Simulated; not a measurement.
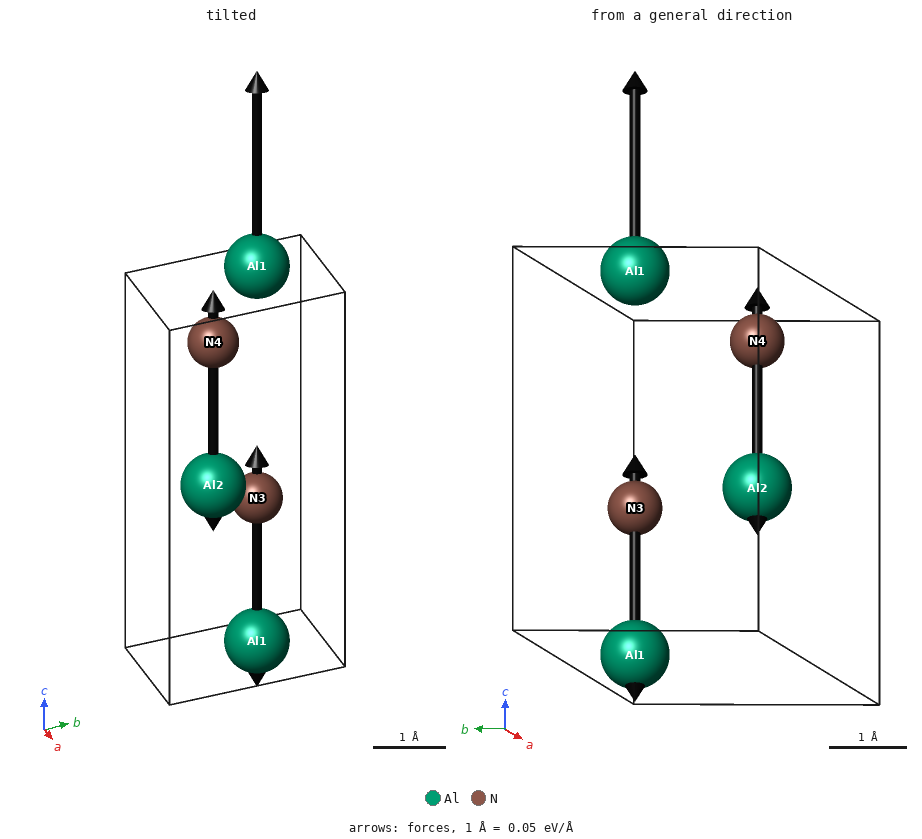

An orthographic spheres-only view of the structure, slightly off an axis and from a general direction. One simulation cell is framed, with atoms on its boundary repeated. The arrows are the computed forces on the atoms.

System: AlN. Results below were computed with DFT r2SCAN, scalar-relativistic, plane waves, PAW; the settings were a kinetic-energy cutoff of 500 eV, k-grid 12×12×6, Gaussian smearing of 0.05 eV, no spin polarisation.

> Judging by the arrows, is the geometry relaxed?

No. The atoms still feel forces of up to about 0.12 eV/Å, above a usual threshold of 0.01 to 0.03 eV/Å.

> Which atom carries the strongest force?

Al1, Al2, N3 and N4, about 0.12 eV/Å.

> Average the force magnitudes by element.

Mean magnitudes: about Al 0.12 eV/Å, N 0.12 eV/Å.

Starting structure: a structure as deposited in the Crystallography Open Database. The cell was then strained or its atoms displaced on purpose. It went into a calculation with the program.

The r2SCAN single point behind this (4 atoms in its input) needed 10 s on 2 threads of Intel Xeon at 2.5 GHz (Skylake/Cascade Lake), with a peak memory of 0.47 GiB. The host was shared with other jobs. The program was a development build.
